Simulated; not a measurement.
BaZrO3

Input file:

```
crystal:
  lattice:
    - [4.3536161796, 0.0, 0.0]
    - [0.0, 4.3536161796, 0.0]
    - [0.0, 0.0, 4.3536161796]
  atoms:
    - { symbol: Ba, position: [0.0, 0.0, 0.0] }
    - { symbol: Zr, position: [0.5, 0.5, 0.5] }
    - { symbol: O, position: [0.5, 0.0, 0.5] }
    - { symbol: O, position: [0.5, 0.5, 0.0] }
    - { symbol: O, position: [0.0, 0.5, 0.5] }
basis:
  ecutwfc: 420
kpoints:
  mp_grid: { grid: [6, 6, 6] }
hamiltonian:
  xc: pbe
scf:
  occupations: { method: gaussian, width: 0.02 }
output:
  forces: true
  stress: true
  eigenvalues: true
  write_density: true
  write_potential: true
  elf: true
  volumetric_format: npy
```

Run with:

```sh
dft run input.yaml --threads 1 --pin off --max-ram 2560MiB --backend cpu --events-out ev --progress --plain --runs-dir out
```

Below, planes, directions and counts refer to the conventional cell (a = 4.35 Å, b = 4.35 Å, c = 4.35 Å, α = 90.00°, β = 90.00°, γ = 90.00°).

Space group Pm-3m; a structure from a database of computed crystals, not necessarily the ambient phase; changed on purpose from its base cell (equal strain along all axes, cell held, atoms relaxed: +3.0 %); computed pressure about −11 GPa in this cell.

These are results of DFT PBE, scalar-relativistic, plane waves, PAW, not measurements.

In a PAW calculation such maps are meaningful between the atoms, not at the nuclei.

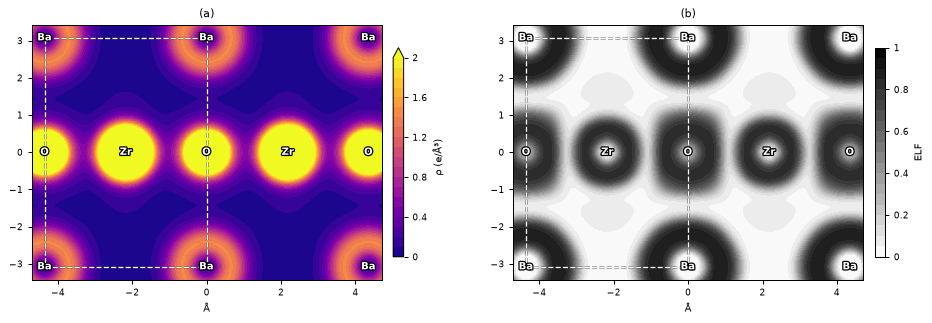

Figure 1. (a) valence electron density; (b) electron localisation function on the (11̄0) plane of the conventional cell.

**Interpret the plot.**

- The plane passes through Ba, Zr and O nuclei.
- Zr–O (2.18 Å): ρ is about 0.56 e/Å³ halfway; the ELF peaks at about 0.85 in the valence shell of O, 0.6 Å from its nucleus, and drops to about 0.15 between the two atoms; no localised pair shows between them.
- Ba–O (3.08 Å): ρ at the midpoint is about 0.12 e/Å³; the ELF is about 0.05 at the midpoint (an ionic contact with no shared pair).
- Between the atoms the lowest density in this plane is 0.02 e/Å³.
- The features right at Ba and Zr lie inside the PAW spheres, where the map follows smoothed inner orbitals and isn't to be read closely.

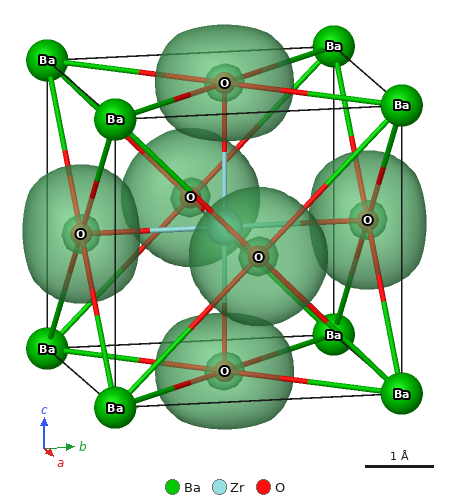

Figure 2. Isosurface of the electron localisation function at 0.6 (green), seen slightly off an axis. Only the valence region is drawn (cores and ρ < 0.01 e/Å³ removed). Sticks mark near contacts.

**Identify the bonds, lone pairs and shells in this picture.**

The ELF exceeds this value in three regions wrapped around O (the valence shell of each), counted in one cell of 5 atoms. Any copies at cell faces, edges or corners count once.

**Does the calculation make it a metal, or give it a gap?**

It is gapped, with a Kohn–Sham gap of 3.0 eV at the computed k-points, an upper bound to the gap of this method.

Run time: the PBE single point behind this (5 atoms in its input) took 4.2 s of wall time on one thread of AMD EPYC 7R43 (Zen 3), with a peak memory of 0.42 GiB. The host was shared with other jobs. The program was a development build.
